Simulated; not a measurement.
Molecular dynamics of TiO2 (part 1 of 4)

System: TiO2 (12 atoms in the cell).
Method: DFT PBE-D3(BJ), scalar-relativistic, plane waves, PAW, PAW set soft_1, no spin polarisation.

The structure derives from a Materials Project entry. It belongs to a series of runs on one base structure; here: dynamics from the last frame of the run before. Figures and captions count atoms from 1; the log counts them from 0 in places.

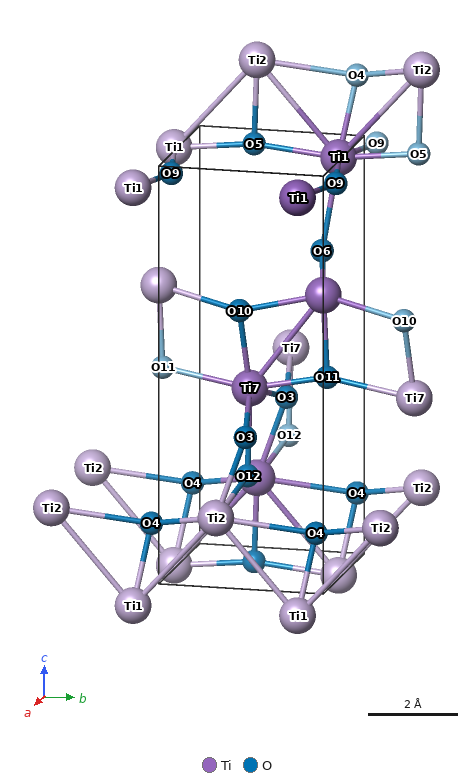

The starting structure (ball-and-stick view of the cell of the calculation, seen slightly off an axis; neighbours outside the cell are drawn fainter; atoms are numbered from 1 in the order of the input). An atom can appear more than once, as a periodic image.

Results in brief

| quantity | value |
| --- | --- |
| outcome | finished |
| mean temperature over the second half | 1099 K |
| trajectory | 249 steps, 186.75 fs |
| ensemble | nvt_langevin |
| temperature in the input | 2800.0 K |
| time step | 0.75 fs |
| space group of the start (tolerance 0.01 Å) | P1 (1) |
| electrons treated | 96 |
| potential energy (free energy of the electrons) (last step) | −14556.6555 eV |
| Fermi energy (last step) | 7.859 eV |
| largest force (length of the vector) (last step) | 2.938 eV/Å |
| hardware | 2 threads of Intel Xeon @ 2.50GHz (Skylake/Cascade Lake), 32 GiB of memory available, shared host |
| wall time | 28 min (CPU time 54 min) |
| peak memory | 0.65 GiB |

Remarks

The input asks for low accuracy. So short a trajectory is not equilibrated. The logged temperature at the start can lie below the typed one, since it is counted over all degrees of freedom. The thermostat's set value was ramped during the run, so the run isn't at equilibrium.

Input file
```yaml
accuracy: low
crystal:
  lattice:
    - [3.84456, 0.0, 0.0]
    - [0.0, 3.84456, 0.0]
    - [0.0, 0.0, 9.772673]
  atoms:
    - { symbol: Ti, position: [0.06939714, -0.13908455, -0.04850633] }
    - { symbol: Ti, position: [0.11267532, 0.37565366, 0.17759136] }
    - { symbol: O, position: [0.06808658, 0.54329601, 0.37009651] }
    - { symbol: O, position: [-0.03556912, -0.05366914, 0.14040361] }
    - { symbol: O, position: [0.08576199, 0.35133462, -0.02628341] }
    - { symbol: O, position: [0.15862876, -0.21695548, 0.73514441] }
    - { symbol: Ti, position: [0.58242362, 0.44950366, 0.43937718] }
    - { symbol: Ti, position: [0.53002333, -0.11702681, 0.66688499] }
    - { symbol: O, position: [0.50369186, -0.04777465, 0.93339119] }
    - { symbol: O, position: [0.68347544, 0.41133244, 0.63351911] }
    - { symbol: O, position: [0.54870481, -0.08903046, 0.47289522] }
    - { symbol: O, position: [0.60340718, 0.44059176, 0.23134534] }
basis:
  ecutwfc: 420.0
kpoints:
  mp_grid: { grid: [4, 4, 2] }
hamiltonian:
  xc: pbe
  dispersion: d3bj
  pseudopotentials: { kind: paw, paw: { folder: soft_1 } }
scf:
  occupations: { method: fermi_dirac, width: 0.3 }
  lower_state_search: "off"
md:
  timestep: 0.75
  n_steps: 249
  ensemble: nvt_langevin
  temperature: 2800.0
  initial_velocities: maxwell_boltzmann
  seed: 202497
  friction: 0.02
  temperature_schedule:
    - { n_steps: 187, end_temperature: 300.0 }
    - { n_steps: 62, end_temperature: 300.0 }
```

Launch command:
```bash
dft run input.yaml --threads 2 --pin off --max-ram 5120MiB --backend cpu --events-out ev --progress --plain --runs-dir out
```

Log
```
Warning: md: disabling space-group detection — thermal motion breaks the input geometry's symmetry, so no spatial operation reduces the k-mesh or symmetrises the density; time reversal is kept, so that k and −k are solved as one point where they differ and the mesh holds both, and exact exchange and, on two spinor components, a DFT+U term hold to it where the run has them: on two components no moment then forms, and a state that bears one, which a typed moment (crystal.atoms[].spin; refused beside efield: under a hybrid functional) reaches, can lie lower, under hf by electronvolts; crystal.symmetry.detect: false (a key that needs symmetry detection or time reversal refuses this as the deck is read) with time_reversal: false beside it drops time reversal too
band count auto-derived: 64 (N_el = 96.0; filled up to band 48; 60 by the electrons, moments and atoms)
Engine: dft, x86_64-unknown-linux-gnu
Pseudopotentials: kind: paw
Pseudopotential: Ti, paw, valence charge 12, recommended cutoff 420 eV (normal), [file]
Pseudopotential: O, paw, valence charge 6, recommended cutoff 420 eV (normal), [file]
Functional definition: PBE
  parameter kappa = 0.804
  parameter beta = 0.06672455060314922
  exchange = pbe_x(kappa = kappa, mu = beta*pi^2/3)
  correlation = pbe_c(beta = beta)
Crystal: 12 atoms, lattice volume = 144.446 Å³
Basis set: ecut = 420 eV, 2825 PW (Γ), exchange–correlation on 54×54×144 points (8 copies of the dense FFT grid, shifted against one another)
Bands: 64, of which v1, the nominal top of the filled ones, is band 48 counted from 1 (47 counted from 0)
Symmetry: 1 space group operations
k-points: 20 of 32 (time reversal used)
Non-local potential: Ti, projectors of the file, l = 0: 3, l = 1: 2, l = 2: 3, l = 3: 1
Non-local potential: O, projectors of the file, l = 0: 2, l = 1: 2, l = 2: 1
PAW form: soft (Blöchl's): semilocal exchange-correlation on the pseudo side does not see the compensation charge
PAW one-centre angular grid: Ti, 590 points (default); XC on 64 Gauss nodes
PAW one-centre angular grid: O, 110 points (default); XC on 64 Gauss nodes
Initial density: superposition of atomic densities (chi_scale 0.1, normalization cell, long waves kept (reshape's long-wave potential 0.28 eV rms))
Initial wavefunctions: pseudopotential atomic-orbital guess
Functional: x = pbe(κ = 0.804, μ = 0.2195149727645171), c = pbe(β = 0.06672455060314922)
SCF iter   1: F=—  HF=-14554.531644 eV  |F-HF|=—  |Δ(HF+E_count)|=         —  Δρ=6.15e-2  dr2=6.83e0  ethr=3.10e-3  ⟨swp⟩=5.0  Hψ=4058  notcnv=0
preconditioner: auto → Resta (q_TF=auto, 2.549 Å⁻¹)  ε∞=7.3  [insulator: Δε(μ)=1.142 eV  Ē_g=9.818 eV  σ=0.300 eV  W_gap=0.70  n_scr=46 (ndim 8)  ℏωp=24.7 eV  f_vac=0.001  D(μ)=0.92/eV (n_scr^D=2)  ε∞_Penn≈7.3]
SCF iter   2: F=—  HF=-14553.344629 eV  |F-HF|=—  |Δ(HF+E_count)|=    1.19e0  Δρ=3.40e-2  dr2=2.28e0  ethr=3.10e-3  ⟨swp⟩=2.5  Hψ=2278  notcnv=0
SCF iter   3: F=—  HF=-14552.885066 eV  |F-HF|=—  |Δ(HF+E_count)|=   4.60e-1  Δρ=7.45e-3  dr2=1.33e-1  ethr=2.37e-3  ⟨swp⟩=2.0  Hψ=2095  notcnv=0
SCF iter   4: F=—  HF=-14552.911217 eV  |F-HF|=—  |Δ(HF+E_count)|=   2.62e-2  Δρ=2.54e-3  dr2=1.19e-2  ethr=1.39e-4  ⟨swp⟩=2.7  Hψ=2128  notcnv=0
SCF iter   5: F=—  HF=-14552.923069 eV  |F-HF|=—  |Δ(HF+E_count)|=   1.19e-2  Δρ=7.26e-4  dr2=9.69e-4  ethr=1.24e-5  ⟨swp⟩=2.0  Hψ=1758  notcnv=0
SCF iter   6: F=—  HF=-14552.924440 eV  |F-HF|=—  |Δ(HF+E_count)|=   1.37e-3  Δρ=1.95e-4  dr2=6.24e-5  ethr=1.01e-6  ⟨swp⟩=2.0  Hψ=1899  notcnv=0
SCF iter   7: F=—  HF=-14552.924629 eV  |F-HF|=—  |Δ(HF+E_count)|=   1.88e-4  Δρ=5.81e-5  dr2=5.64e-6  ethr=6.50e-8  ⟨swp⟩=2.2  Hψ=2238  notcnv=0
SCF iter   8: F=—  HF=-14552.924633 eV  |F-HF|=—  |Δ(HF+E_count)|=   3.95e-6  Δρ=1.98e-5  dr2=6.56e-7  ethr=5.87e-9  ⟨swp⟩=2.0  Hψ=1820  notcnv=0
SCF iter   9: F=—  HF=-14552.924633 eV  |F-HF|=—  |Δ(HF+E_count)|=   4.14e-7  Δρ=6.06e-6  dr2=6.36e-8  ethr=6.83e-10  ⟨swp⟩=2.0  Hψ=1813  notcnv=0
SCF iter  10: F=-14552.924633 eV  HF=-14552.924633 eV  |F-HF|=5.60e-9  |Δ(HF+E_count)|=   5.09e-8  Δρ=1.61e-6  dr2=5.67e-9  ethr=1.25e-11  ⟨swp⟩=4.0  Hψ=3921  notcnv=0
SCF 1 converged in 10 iterations: F = -14552.924633 eV  dr2 = 5.67e-9
  greatest PAW one-centre occupation: 0.999 electrons in one spin orbital (limit 2), on the Ti atom at site 6 (counted from 0), in its partial waves of l = 0
md step     0: t =     0.00 fs  T =  2566.7 K (target 2800.0 K)  F+E_penalty+E_count = -14552.92463302 eV  E_kin = 3.981208 eV  (10 SCF iters)
Initial density: handed on by an earlier stage of this run
Initial wavefunctions: those handed on with the density
iter 1 solved again at ethr=1.01e-5 eV; its pass at ethr=3.10e-3 eV (dr2=9.73e-3 eV) is discarded
SCF iter   1: F=—  HF=-14553.164227 eV  |F-HF|=—  |Δ(HF+E_count)|=         —  Δρ=2.86e-3  dr2=1.25e-2  ethr=1.01e-5  ⟨swp⟩=2.2  Hψ=6149  notcnv=0
preconditioner: auto → LDOS  [insulator: Δε(μ)=1.568 eV  Ē_g=9.992 eV  σ=0.300 eV  W_gap=0.83  n_scr=46 (ndim 8)  ℏωp=24.7 eV  f_vac=0.107  D(μ)=0.53/eV (n_scr^D=2)  ε∞_Penn≈7.1  β→1.0]
SCF iter   2: F=—  HF=-14553.171896 eV  |F-HF|=—  |Δ(HF+E_count)|=   7.67e-3  Δρ=5.84e-3  dr2=5.89e-2  ethr=1.01e-5  ⟨swp⟩=2.0  Hψ=2422  notcnv=0  recentre
SCF iter   3: F=—  HF=-14553.162358 eV  |F-HF|=—  |Δ(HF+E_count)|=   9.54e-3  Δρ=1.93e-3  dr2=5.55e-3  ethr=1.01e-5  ⟨swp⟩=2.0  Hψ=2425  notcnv=0
SCF iter   4: F=—  HF=-14553.161489 eV  |F-HF|=—  |Δ(HF+E_count)|=   8.69e-4  Δρ=2.96e-4  dr2=8.89e-5  ethr=5.78e-6  ⟨swp⟩=2.0  Hψ=1611  notcnv=0
SCF iter   5: F=—  HF=-14553.161553 eV  |F-HF|=—  |Δ(HF+E_count)|=   6.35e-5  Δρ=1.99e-4  dr2=6.58e-5  ethr=9.26e-8  ⟨swp⟩=2.0  Hψ=2156  notcnv=0
SCF iter   6: F=—  HF=-14553.161543 eV  |F-HF|=—  |Δ(HF+E_count)|=   1.02e-5  Δρ=4.82e-5  dr2=2.01e-6  ethr=6.86e-8  ⟨swp⟩=2.0  Hψ=1591  notcnv=0
SCF iter   7: F=—  HF=-14553.161545 eV  |F-HF|=—  |Δ(HF+E_count)|=   1.87e-6  Δρ=2.16e-5  dr2=5.65e-7  ethr=2.09e-9  ⟨swp⟩=2.0  Hψ=1743  notcnv=0
SCF iter   8: F=—  HF=-14553.161545 eV  |F-HF|=—  |Δ(HF+E_count)|=   2.04e-8  Δρ=7.16e-6  dr2=4.19e-8  ethr=5.89e-10  ⟨swp⟩=2.0  Hψ=1685  notcnv=0
SCF iter   9: F=-14553.161545 eV  HF=-14553.161545 eV  |F-HF|=3.29e-9  |Δ(HF+E_count)|=   5.06e-9  Δρ=3.21e-6  dr2=8.61e-9  ethr=1.25e-11  ⟨swp⟩=4.0  Hψ=3838  notcnv=0
SCF 2 converged in 9 iterations: F = -14553.161545 eV  dr2 = 8.61e-9
md step     1: t =     0.75 fs  T =  2773.7 K (target 2793.3 K)  F+E_penalty+E_count = -14553.16154456 eV  E_kin = 4.302351 eV  (9 SCF iters)
[... from here on the SCF iterations and repeated set-up lines of each step are left out, up to the last step ...]
md step     2: t =     1.50 fs  T =  2756.6 K (target 2779.9 K)  F+E_penalty+E_count = -14553.37091313 eV  E_kin = 4.275837 eV  (9 SCF iters)
md step     3: t =     2.25 fs  T =  2880.0 K (target 2766.6 K)  F+E_penalty+E_count = -14553.55370682 eV  E_kin = 4.467237 eV  (9 SCF iters)
md step     4: t =     3.00 fs  T =  3011.2 K (target 2753.2 K)  F+E_penalty+E_count = -14553.71507116 eV  E_kin = 4.670709 eV  (9 SCF iters)
md step     5: t =     3.75 fs  T =  3019.2 K (target 2739.8 K)  F+E_penalty+E_count = -14553.84173566 eV  E_kin = 4.683075 eV  (7 SCF iters)
md step     6: t =     4.50 fs  T =  2962.0 K (target 2726.5 K)  F+E_penalty+E_count = -14553.93165447 eV  E_kin = 4.594476 eV  (7 SCF iters)
md step     7: t =     5.25 fs  T =  3103.6 K (target 2713.1 K)  F+E_penalty+E_count = -14553.99735487 eV  E_kin = 4.814128 eV  (7 SCF iters)
md step     8: t =     6.00 fs  T =  3138.4 K (target 2699.7 K)  F+E_penalty+E_count = -14554.03925104 eV  E_kin = 4.868049 eV  (7 SCF iters)
md step     9: t =     6.75 fs  T =  2966.2 K (target 2686.4 K)  F+E_penalty+E_count = -14554.05582392 eV  E_kin = 4.600997 eV  (7 SCF iters)
md step    10: t =     7.50 fs  T =  2626.2 K (target 2673.0 K)  F+E_penalty+E_count = -14554.05170483 eV  E_kin = 4.073493 eV  (9 SCF iters)
md step    11: t =     8.25 fs  T =  2466.7 K (target 2659.6 K)  F+E_penalty+E_count = -14554.03308872 eV  E_kin = 3.826159 eV  (6 SCF iters)
md step    12: t =     9.00 fs  T =  2542.2 K (target 2646.3 K)  F+E_penalty+E_count = -14554.02026947 eV  E_kin = 3.943220 eV  (7 SCF iters)
md step    13: t =     9.75 fs  T =  2819.2 K (target 2632.9 K)  F+E_penalty+E_count = -14554.00197064 eV  E_kin = 4.372846 eV  (6 SCF iters)
md step    14: t =    10.50 fs  T =  2689.0 K (target 2619.5 K)  F+E_penalty+E_count = -14553.96512837 eV  E_kin = 4.171010 eV  (6 SCF iters)
md step    15: t =    11.25 fs  T =  2685.2 K (target 2606.1 K)  F+E_penalty+E_count = -14553.93320321 eV  E_kin = 4.165135 eV  (7 SCF iters)
md step    16: t =    12.00 fs  T =  2705.5 K (target 2592.8 K)  F+E_penalty+E_count = -14553.92011661 eV  E_kin = 4.196542 eV  (6 SCF iters)
md step    17: t =    12.75 fs  T =  2548.9 K (target 2579.4 K)  F+E_penalty+E_count = -14553.92273805 eV  E_kin = 3.953666 eV  (7 SCF iters)
md step    18: t =    13.50 fs  T =  2536.3 K (target 2566.0 K)  F+E_penalty+E_count = -14553.93105587 eV  E_kin = 3.934061 eV  (7 SCF iters)
md step    19: t =    14.25 fs  T =  2653.0 K (target 2552.7 K)  F+E_penalty+E_count = -14553.94713379 eV  E_kin = 4.115143 eV  (7 SCF iters)
md step    20: t =    15.00 fs  T =  2720.3 K (target 2539.3 K)  F+E_penalty+E_count = -14553.97353649 eV  E_kin = 4.219523 eV  (9 SCF iters)
md step    21: t =    15.75 fs  T =  2850.8 K (target 2525.9 K)  F+E_penalty+E_count = -14553.99181868 eV  E_kin = 4.421994 eV  (7 SCF iters)
md step    22: t =    16.50 fs  T =  2768.3 K (target 2512.6 K)  F+E_penalty+E_count = -14553.98205306 eV  E_kin = 4.294023 eV  (7 SCF iters)
md step    23: t =    17.25 fs  T =  2675.9 K (target 2499.2 K)  F+E_penalty+E_count = -14553.94768665 eV  E_kin = 4.150715 eV  (7 SCF iters)
md step    24: t =    18.00 fs  T =  2670.7 K (target 2485.8 K)  F+E_penalty+E_count = -14553.89961660 eV  E_kin = 4.142570 eV  (6 SCF iters)
md step    25: t =    18.75 fs  T =  2902.1 K (target 2472.5 K)  F+E_penalty+E_count = -14553.83735232 eV  E_kin = 4.501458 eV  (7 SCF iters)
md step    26: t =    19.50 fs  T =  2662.1 K (target 2459.1 K)  F+E_penalty+E_count = -14553.75798825 eV  E_kin = 4.129261 eV  (7 SCF iters)
md step    27: t =    20.25 fs  T =  2454.8 K (target 2445.7 K)  F+E_penalty+E_count = -14553.66963904 eV  E_kin = 3.807677 eV  (7 SCF iters)
md step    28: t =    21.00 fs  T =  2239.6 K (target 2432.4 K)  F+E_penalty+E_count = -14553.58875847 eV  E_kin = 3.473824 eV  (7 SCF iters)
md step    29: t =    21.75 fs  T =  2127.5 K (target 2419.0 K)  F+E_penalty+E_count = -14553.53110733 eV  E_kin = 3.300009 eV  (7 SCF iters)
md step    30: t =    22.50 fs  T =  2199.7 K (target 2405.6 K)  F+E_penalty+E_count = -14553.49115292 eV  E_kin = 3.412067 eV  (9 SCF iters)
md step    31: t =    23.25 fs  T =  2314.9 K (target 2392.2 K)  F+E_penalty+E_count = -14553.47281919 eV  E_kin = 3.590619 eV  (8 SCF iters)
md step    32: t =    24.00 fs  T =  2385.9 K (target 2378.9 K)  F+E_penalty+E_count = -14553.47479200 eV  E_kin = 3.700806 eV  (7 SCF iters)
md step    33: t =    24.75 fs  T =  2445.2 K (target 2365.5 K)  F+E_penalty+E_count = -14553.48146294 eV  E_kin = 3.792744 eV  (7 SCF iters)
md step    34: t =    25.50 fs  T =  2296.4 K (target 2352.1 K)  F+E_penalty+E_count = -14553.49275056 eV  E_kin = 3.562064 eV  (6 SCF iters)
md step    35: t =    26.25 fs  T =  2441.9 K (target 2338.8 K)  F+E_penalty+E_count = -14553.51655743 eV  E_kin = 3.787606 eV  (8 SCF iters)
md step    36: t =    27.00 fs  T =  2722.6 K (target 2325.4 K)  F+E_penalty+E_count = -14553.56610735 eV  E_kin = 4.223107 eV  (6 SCF iters)
md step    37: t =    27.75 fs  T =  2488.7 K (target 2312.0 K)  F+E_penalty+E_count = -14553.62508004 eV  E_kin = 3.860252 eV  (7 SCF iters)
md step    38: t =    28.50 fs  T =  2551.3 K (target 2298.7 K)  F+E_penalty+E_count = -14553.67393340 eV  E_kin = 3.957399 eV  (6 SCF iters)
md step    39: t =    29.25 fs  T =  2554.9 K (target 2285.3 K)  F+E_penalty+E_count = -14553.72005786 eV  E_kin = 3.963029 eV  (7 SCF iters)
md step    40: t =    30.00 fs  T =  2654.3 K (target 2271.9 K)  F+E_penalty+E_count = -14553.75307889 eV  E_kin = 4.117154 eV  (9 SCF iters)
md step    41: t =    30.75 fs  T =  2614.2 K (target 2258.6 K)  F+E_penalty+E_count = -14553.76510700 eV  E_kin = 4.054903 eV  (7 SCF iters)
md step    42: t =    31.50 fs  T =  2479.2 K (target 2245.2 K)  F+E_penalty+E_count = -14553.77026966 eV  E_kin = 3.845473 eV  (7 SCF iters)
md step    43: t =    32.25 fs  T =  2515.5 K (target 2231.8 K)  F+E_penalty+E_count = -14553.78064323 eV  E_kin = 3.901862 eV  (7 SCF iters)
md step    44: t =    33.00 fs  T =  2302.4 K (target 2218.4 K)  F+E_penalty+E_count = -14553.80163929 eV  E_kin = 3.571274 eV  (7 SCF iters)
md step    45: t =    33.75 fs  T =  2168.2 K (target 2205.1 K)  F+E_penalty+E_count = -14553.82419512 eV  E_kin = 3.363120 eV  (6 SCF iters)
md step    46: t =    34.50 fs  T =  2352.5 K (target 2191.7 K)  F+E_penalty+E_count = -14553.83612050 eV  E_kin = 3.648985 eV  (6 SCF iters)
md step    47: t =    35.25 fs  T =  2390.6 K (target 2178.3 K)  F+E_penalty+E_count = -14553.84759503 eV  E_kin = 3.708050 eV  (7 SCF iters)
md step    48: t =    36.00 fs  T =  2469.5 K (target 2165.0 K)  F+E_penalty+E_count = -14553.86522455 eV  E_kin = 3.830559 eV  (7 SCF iters)
md step    49: t =    36.75 fs  T =  2506.3 K (target 2151.6 K)  F+E_penalty+E_count = -14553.87987612 eV  E_kin = 3.887569 eV  (6 SCF iters)
md step    50: t =    37.50 fs  T =  2516.4 K (target 2138.2 K)  F+E_penalty+E_count = -14553.88632438 eV  E_kin = 3.903172 eV  (8 SCF iters)
md step    51: t =    38.25 fs  T =  2586.6 K (target 2124.9 K)  F+E_penalty+E_count = -14553.88439042 eV  E_kin = 4.012128 eV  (6 SCF iters)
md step    52: t =    39.00 fs  T =  2572.9 K (target 2111.5 K)  F+E_penalty+E_count = -14553.88329372 eV  E_kin = 3.990920 eV  (7 SCF iters)
```
